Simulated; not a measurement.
System: SiO₂, space group P6_422 (No. 181).

Input file:
```
crystal:
  lattice:
    - [5.0802226892, 0.0, 0.0]
    - [-2.5401113446, 4.3996019058, 0.0]
    - [0.0, 0.0, 5.5583698988]
  atoms:
    - { symbol: Si, position: [0.0, 0.5, 0.3333333333] }
    - { symbol: Si, position: [0.5, 0.5, 0.6666666667] }
    - { symbol: Si, position: [0.5, 0.0, 0.0] }
    - { symbol: O, position: [0.5845091951, 0.7922545976, 0.8333333333] }
    - { symbol: O, position: [0.7922545976, 0.5845091951, 0.5] }
    - { symbol: O, position: [0.7922545976, 0.2077454024, 0.1666666667] }
    - { symbol: O, position: [0.4154908049, 0.2077454024, 0.8333333333] }
    - { symbol: O, position: [0.2077454024, 0.4154908049, 0.5] }
    - { symbol: O, position: [0.2077454024, 0.7922545976, 0.1666666667] }
basis:
  ecutwfc: 420
kpoints:
  mp_grid: { grid: [6, 6, 4] }
hamiltonian:
  xc: pbesol
scf:
  occupations: { method: fixed }
output:
  eigenvalues: true
phonons:
  method: dfpt
  dielectric: true
  rigid_motions: translations
  eigenvectors: true
```

Run as:
```bash
dft run input.yaml --threads 4 --pin off --max-ram 12288MiB --backend cpu --events-out ev --progress --plain --runs-dir out
```

Method: infrared-active and silent optical phonons at the zone centre of an insulator with atoms at rest in the given cell, intensity summed over the level, zero macroscopic field, imaginary frequencies are negative; PAW. Level: PBEsol, no spin polarisation.

```
    setting   value
wave cutoff  420 eV
     k mesh   6×6×4
occupations   fixed
   pressure   0 GPa
```

What does the calculation give for the infrared spectrum of the zone-centre phonons?

One mode is imaginary, the softest at 62.8i cm⁻¹, so the structure is dynamically unstable. The strongest infrared line is at 1071.1 cm⁻¹, followed by 1075.2 (52 % of it), 388.3 (24 % of it) and 395.5 (16 % of it).

```json
{"frequency (cm⁻¹)": "-62.8", "degeneracy": "1", "infrared ((D/Å)²/amu)": "0"}
{"frequency (cm⁻¹)": "73.6", "degeneracy": "2", "infrared ((D/Å)²/amu)": "0.033"}
{"frequency (cm⁻¹)": "232.2", "degeneracy": "2", "infrared ((D/Å)²/amu)": "0"}
{"frequency (cm⁻¹)": "343.0", "degeneracy": "1", "infrared ((D/Å)²/amu)": "0"}
{"frequency (cm⁻¹)": "373.7", "degeneracy": "2", "infrared ((D/Å)²/amu)": "0"}
{"frequency (cm⁻¹)": "387.1", "degeneracy": "1", "infrared ((D/Å)²/amu)": "0"}
{"frequency (cm⁻¹)": "388.3", "degeneracy": "2", "infrared ((D/Å)²/amu)": "22.6"}
{"frequency (cm⁻¹)": "395.5", "degeneracy": "1", "infrared ((D/Å)²/amu)": "14.4"}
{"frequency (cm⁻¹)": "416.6", "degeneracy": "1", "infrared ((D/Å)²/amu)": "0"}
{"frequency (cm⁻¹)": "659.3", "degeneracy": "2", "infrared ((D/Å)²/amu)": "0"}
{"frequency (cm⁻¹)": "757.5", "degeneracy": "1", "infrared ((D/Å)²/amu)": "0"}
{"frequency (cm⁻¹)": "763.2", "degeneracy": "2", "infrared ((D/Å)²/amu)": "6.53"}
{"frequency (cm⁻¹)": "1071.1", "degeneracy": "2", "infrared ((D/Å)²/amu)": "93"}
{"frequency (cm⁻¹)": "1075.2", "degeneracy": "1", "infrared ((D/Å)²/amu)": "48.7"}
{"frequency (cm⁻¹)": "1095.9", "degeneracy": "1", "infrared ((D/Å)²/amu)": "0"}
{"frequency (cm⁻¹)": "1174.3", "degeneracy": "2", "infrared ((D/Å)²/amu)": "0"}
```

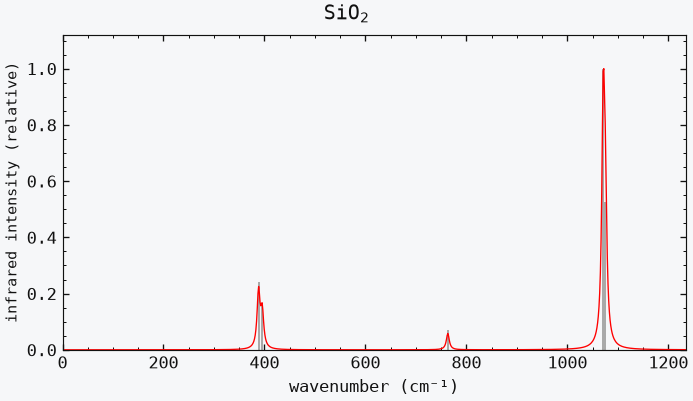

Lines are broadened by Lorentzians of 7.1 cm⁻¹ full width; the spectrum is scaled to its strongest line. These are zero-field (TO) frequencies; inactive modes don't show. Modes with imaginary frequency are left out of the spectrum.

The PBEsol phonon run behind this needed 60 s of wall time on 4 threads of Arm Neoverse V2, with a peak memory of 1.5 GiB. The host was shared, and the program was a development build.
